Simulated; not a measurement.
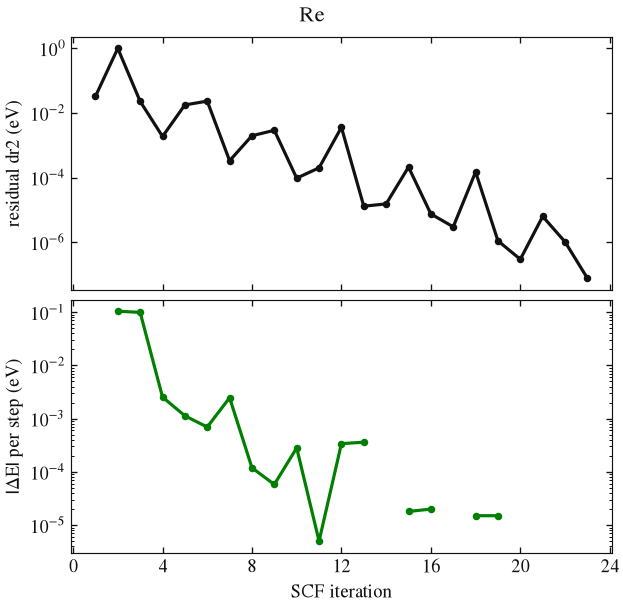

The plot shows the SCF iterations of a calculation: density residual dr2, step-to-step change of the Harris–Foulkes energy. Energy differences below 3 × 10⁻⁶ eV aren't drawn. The starting density is a sum of atomic densities corrected by a trained network.

Re (4 atoms in the cell), run with an electronic-structure code.

```
crystal:
  lattice:
    - [2.7783604656, 0.0, 0.0]
    - [-1.3891802328, 2.4061307441, 0.0]
    - [0.0, 0.0, 8.9500980733]
  atoms:
    - { symbol: Re, position: [0.0, 0.0, 0.0] }
    - { symbol: Re, position: [0.3333333333, 0.6666666667, 0.25] }
    - { symbol: Re, position: [0.0, 0.0, 0.5] }
    - { symbol: Re, position: [0.6666666667, 0.3333333333, 0.75] }
basis:
  ecutwfc: 420
kpoints:
  mp_grid: { grid: [18, 18, 6] }
hamiltonian:
  xc: pbe
scf:
  occupations: { method: fermi_dirac, width: 0.15 }
  mixing: { algorithm: broyden, beta: 0.95, ndim: 1, preconditioner: none }
  max_iter: 80
output:
  forces: true
  eigenvalues: true
  stress: true
```

Run as:
```bash
dft run input.yaml --threads 1 --pin off --max-ram 1228MiB --backend cpu --events-out ev --progress --plain --runs-dir out
```

> How did this run end?

The run converged; it took 23 iterations. The residual falls unevenly and jumps up by a factor of two or more 8 times on the way down, most sharply at step 18 (by a factor of about 50).

> Is anything amiss with this input?

The input holds an odd setting (mixing far too strong). The SCF closed; whether the result suffers isn't judged here.

Run time: the run behind this (4 atoms in its input) took 19 s of wall time on one thread (processor not recorded). The program was a development build.
